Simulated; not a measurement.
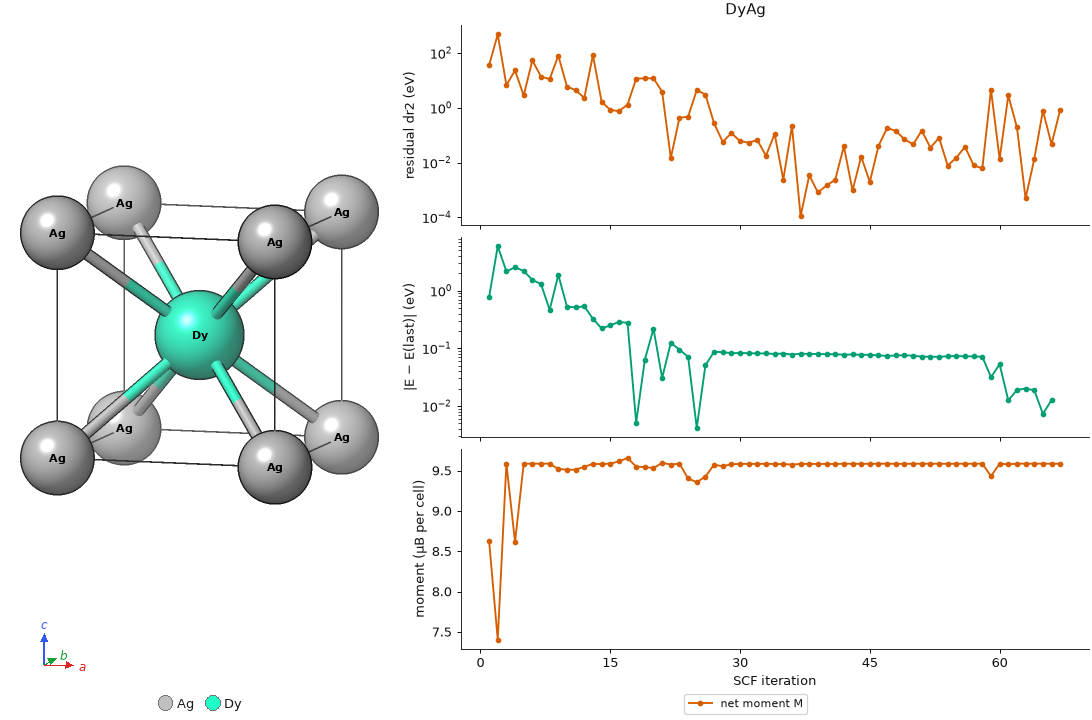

Beside the plot: the structure in its conventional cell.

Convergence history. SCF iterations of a calculation: density residual dr2, distance of the Harris–Foulkes energy from its last value, magnetic moments. The run: DyAg (Pm-3m, 4 atoms in the cell), by DFT, PBE+U, PAW, plane waves, scalar-relativistic; cutoff 420 eV, 8×4×8 k-mesh, Gaussian smearing of 0.05 eV, collinear spins, U = 3.3 eV on Dy f. Setting under test: whole orbital fillings typed (Dy3 7 up 2 down, Dy4 7 up 4 down), symmetry off, no search for lower states. dr2 is the charge part; the magnetisation has a residual of its own.

It was still iterating, at step 67, when the time limit ended it. The residual wanders between about 5 × 10⁻⁴ and 5 over the last 15 steps, with no lasting fall. After iteration 58 the program gave up density mixing and went on by direct minimisation of the free energy. The program keeps the magnetisation out of the quasi-Newton mixer until iteration 8 and then restarts the mixer with it. The residual starts near 40 and ends near 0.9 eV. The net moment goes from 8.6 to 9.6 μB per cell, with excursions between 7.4 and 9.7 on the way, though in an unconverged run this needn't be final.

Cost: the run behind this (4 atoms in its input) was stopped at its time limit after 15 min of wall time on 2 threads of Intel Xeon Platinum 8559C (Emerald Rapids), with a peak memory of 3.6 GiB. The command was `dft run input.yaml --threads 2 --pin off --max-ram 5120MiB --backend cpu --events-out ev --progress --plain --runs-dir out`. The host was shared with other jobs. The program was a development build.
